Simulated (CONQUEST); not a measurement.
## Run report: Ni, single-point calculation

The run: single-point calculation of Ni (2 atoms in the cell). Method and program: Kohn-Sham DFT of a periodic cell, PBE, PseudoDojo NC PBE, spin-polarised (CONQUEST 1.3).

The structure derives from a Materials Project entry.

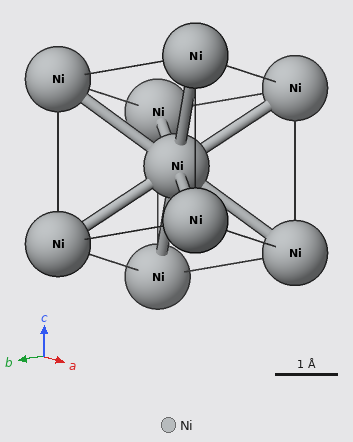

Figure 1. The input geometry (ball-and-stick view of the cell of the calculation, seen at an oblique angle). Near neighbours in the crystal (not all of them lie inside the picture): Ni has 8 Ni at 2.40 Å.

### Input
```
IO.Title Ni
IO.Coordinates coords.dat
IO.FractionalAtomicCoords T
IO.Iprint 2
IO.Iprint_init 1
General.NumberOfSpecies 1
General.PseudopotentialType hamann
AtomMove.TypeOfRun static
AtomMove.FullStress T
Grid.GridCutoff 150
DM.SolutionMethod diagon
Diag.MPMesh T
Diag.GammaCentred T
Diag.MPMeshX 7
Diag.MPMeshY 7
Diag.MPMeshZ 7
Diag.kT 0.00183747
minE.SCTolerance 1e-6
SC.MaxIters 100
IO.AtomChargeOutput T
Spin.SpinPolarised T
Spin.FixSpin F
SC.LinearMixingFactor 0.3
SC.MaxPulay 8
IO.DumpChargeDensity T
IO.DumpTotPot T
%block ChemicalSpeciesLabel
1 58.690 Ni
%endblock
%block Ni
Atom.SpinNeUp 9.5000
Atom.SpinNeDn 8.5000
%endblock
```

Machine: 1 thread of Intel Xeon (Sapphire Rapids), 16 GiB of memory available, shared host.

Launched with:
```bash
Conquest
```

### Output
```
Simulation cell dimensions:     5.2297 a0 x     5.2297 a0 x     5.2297 a0

      Atomic coordinates (a0)
         Atom         X         Y         Z  Species
            1    0.0000    0.0000    0.0000        1
            2    2.6148    2.6148    2.6148        1

         Monkhorst-Pack mesh:   7 x   7 x   7 gamma-centred
        This calculation includes non-local pseudopotentials,
         with a maximum core radius of      6.62007507

    Job title: Ni
    Job to be run: static calculation

    Ground state search:
      Support functions represented with PAO basis
      1:1 PAO to SF mapping
      Spin-polarised electrons; population difference free
      Solving for the K matrix using diagonalisation
      Using Fermi-Dirac smearing

    Integration grid size:     32 x   32 x   32

    Integration grid spacing:  0.163 a0 x 0.163 a0 x 0.163 a0

    Number of species:  1
    --------------------------------------------------------
    |   #  mass (au)  Charge (e)  SF Rad (a0)  NSF  Label  |
    --------------------------------------------------------
    |   1     58.690      18.000        6.864   19  Ni     |
    --------------------------------------------------------
          SCF tolerance:                 0.00000100
          SCF iterations:               100

    The functional used will be GGA PBE96

           radial cut-off to be used is taken to be max PAO cut-off radius for this species:    6.620075

           greatest ang. mom. for making density from PAOs:  2
    Minimum blocs/proc is      512. Maximum blocs/proc is      512
    set_atom_dens: In set_atomic_density, electrons (spin=1):      19.000000000000
    set_atom_dens: In set_atomic_density, electrons (spin=2):      17.000000000000
 matrix_size & matrix_size_padH =           38          38

    Screened ion int: energy:    -282.006279439570 Ha

    new_SC_potl: Starting.  Tolerance:  0.10000E-05

    PulayMixSC: Starting Pulay mixing, A_up =  0.300 A_dn =  0.300
    PulayMixSC: Spin populations are to be relaxed.
          Harris-Foulkes Energy            :      -335.552770892320154 Ha
          GroundState Energy (E-(1/2)TS)   :      -335.553198111055053 Ha
          Free Energy (E-TS)               :      -335.553625329790009 Ha
          DFT Total Energy                 :      -335.550846958380021 Ha
          Total number of electrons        :        36.000000000000739
          Number of electrons spin up      :        19.000000000001354
          Number of electrons spin down    :        16.999999999999385
          Spin polarisation (NeUP - NeDN)  :         2.000000000001968
    PulayMixSC: Pulay iteration     1 residual:              0.44981E-02
          Harris-Foulkes Energy            :      -335.552706131362413 Ha
          GroundState Energy (E-(1/2)TS)   :      -335.553127178143370 Ha
          Free Energy (E-TS)               :      -335.553548224924327 Ha
          DFT Total Energy                 :      -335.554125815898715 Ha
          Total number of electrons        :        36.000005031591755
          Number of electrons spin up      :        18.884458523046106
          Number of electrons spin down    :        17.115546508545645
          Spin polarisation (NeUP - NeDN)  :         1.768912014500462
    PulayMixSC: Pulay iteration     2 residual:              0.30395E-02
          Harris-Foulkes Energy            :      -335.554170462675586 Ha
          GroundState Energy (E-(1/2)TS)   :      -335.554563380766581 Ha
          Free Energy (E-TS)               :      -335.554956298857576 Ha
          DFT Total Energy                 :      -335.554264346171976 Ha
          Total number of electrons        :        36.000013700227527
          Number of electrons spin up      :        18.685086321190507
          Number of electrons spin down    :        17.314927379037023
          Spin polarisation (NeUP - NeDN)  :         1.370158942153484
    PulayMixSC: Pulay iteration     3 residual:              0.88354E-03
          Harris-Foulkes Energy            :      -335.554318366979089 Ha
          GroundState Energy (E-(1/2)TS)   :      -335.554705493868596 Ha
          Free Energy (E-TS)               :      -335.555092620758103 Ha
          DFT Total Energy                 :      -335.554321195748969 Ha
          Total number of electrons        :        36.000016959508130
          Number of electrons spin up      :        18.602124397255782
          Number of electrons spin down    :        17.397892562252345
          Spin polarisation (NeUP - NeDN)  :         1.204231835003437
    PulayMixSC: Pulay iteration     4 residual:              0.79976E-04
          Harris-Foulkes Energy            :      -335.554333943115864 Ha
          GroundState Energy (E-(1/2)TS)   :      -335.554715004228399 Ha
          Free Energy (E-TS)               :      -335.555096065340877 Ha
          DFT Total Energy                 :      -335.554334232126735 Ha
          Total number of electrons        :        36.000017151891143
          Number of electrons spin up      :        18.600259585294168
          Number of electrons spin down    :        17.399757566596975
          Spin polarisation (NeUP - NeDN)  :         1.200502018697193
    PulayMixSC: Pulay iteration     5 residual:              0.30782E-04
          Harris-Foulkes Energy            :      -335.554338682082289 Ha
          GroundState Energy (E-(1/2)TS)   :      -335.554717655279831 Ha
          Free Energy (E-TS)               :      -335.555096628477372 Ha
          DFT Total Energy                 :      -335.554338743817084 Ha
          Total number of electrons        :        36.000016743189889
          Number of electrons spin up      :        18.597267702293436
          Number of electrons spin down    :        17.402749040896449
          Spin polarisation (NeUP - NeDN)  :         1.194518661396987
    PulayMixSC: Pulay iteration     6 residual:              0.18295E-04
          Harris-Foulkes Energy            :      -335.554338950160684 Ha
          GroundState Energy (E-(1/2)TS)   :      -335.554717748141400 Ha
          Free Energy (E-TS)               :      -335.555096546122172 Ha
          DFT Total Energy                 :      -335.554338951921750 Ha
          Total number of electrons        :        36.000016690081864
          Number of electrons spin up      :        18.599245220384947
          Number of electrons spin down    :        17.400771469696917
          Spin polarisation (NeUP - NeDN)  :         1.198473750688031
    PulayMixSC: Pulay iteration     7 residual:              0.30370E-05
          Harris-Foulkes Energy            :      -335.554339344885761 Ha
          GroundState Energy (E-(1/2)TS)   :      -335.554718013298611 Ha
          Free Energy (E-TS)               :      -335.555096681711518 Ha
          DFT Total Energy                 :      -335.554339345271558 Ha
          Total number of electrons        :        36.000016360127049
          Number of electrons spin up      :        18.599653049275837
          Number of electrons spin down    :        17.400363310851212
          Spin polarisation (NeUP - NeDN)  :         1.199289738424625
    PulayMixSC: Pulay iteration     8 residual:              0.12978E-05
          Harris-Foulkes Energy            :      -335.554339091562724 Ha
          GroundState Energy (E-(1/2)TS)   :      -335.554717849440806 Ha
          Free Energy (E-TS)               :      -335.555096607318887 Ha
          DFT Total Energy                 :      -335.554339091611041 Ha
          Total number of electrons        :        36.000016590122996
          Number of electrons spin up      :        18.599580405469514
          Number of electrons spin down    :        17.400436184653486
          Spin polarisation (NeUP - NeDN)  :         1.199144220816027
    PulayMixSC: Pulay iteration     9 residual:              0.27221E-06
    PulayMixSC: Reached SCF tolerance of  0.27221E-06 after      9 iterations
      | Number of electrons (u/d)=        18.599580       17.400436
      |* band energy as 2Tr[K.H] =       -54.664836682282157 Ha
      |  screened ion-ion energy =      -282.006279439569767 Ha
      |  Ha correction           =        -0.441658300350751 Ha
      |  XC correction           =         1.558435150640061 Ha
      | GS Energy as E-(1/2)TS   =      -335.554717849440806 Ha
      | Free Energy as E-TS      =      -335.555096607318887 Ha
      |* Harris-Foulkes energy   =      -335.554339091562724 Ha
      |* DFT total energy        =      -335.554339091611041 Ha
      |  estimated accuracy      =         0.000000000048317 Ha

    force: Forces on atoms (Ha/a0)
    force:  Atom   X              Y              Z
    force:     1  -0.0000000000   0.0000000000  -0.0000000000
    force:     2   0.0000000000   0.0000000000  -0.0000000000

    force: Maximum force :        0.00000000(Ha/a0) on atom         1 in z direction
    force: Force Residual:        0.00000000 Ha/a0
    force: Total stress:         -9.73306444    -0.00000000    -0.00000000 GPa
                            -0.00000000    -9.73306444     0.00000000
                            -0.00000000     0.00000000    -9.73306444
    force: Average pressure:      9.73306444 GPa

    force: Finished force
    get_E_and_F: Change in energy during last step of electronic optimisation:  0.25332E-06

    BIBLIOGRAPHY: Please consider citing the following references in the conquest.bib file

    CONQUEST:         Bowler2002pt, Miyazaki2004, Nakata2020
    Basis:            Bowler2019
    DM:               Bowler:2006xr
    Pseudopotentials: Hamann2013, Bowler2019
    XC functional:    Perdew1996
```

### File coords.dat
```
    5.2296865454     0.0000000000     0.0000000000
    0.0000000000     5.2296865454     0.0000000000
    0.0000000000     0.0000000000     5.2296865454
2
  0.0000000000   0.0000000000   0.0000000000 1 T T T
  0.5000000000   0.5000000000   0.5000000000 1 T T T
```

### Key numbers

```csv
quantity,value
outcome,converged
space group (tolerance 0.01 Å),Im-3m (229)
electrons treated,36
free energy,−9130.9193 eV
Fermi energy,−7.486 eV
gap on the k-point mesh,none (metallic)
net moment of the cell,1.20 μB
pressure,9.73 GPa
largest force (length of the vector),under 0.001 eV/Å
wall time,1.9 min
peak memory,0.61 GiB
```

### Notes

The cell is under a pressure of 9.7 GPa at this level, so it is not at its equilibrium volume.
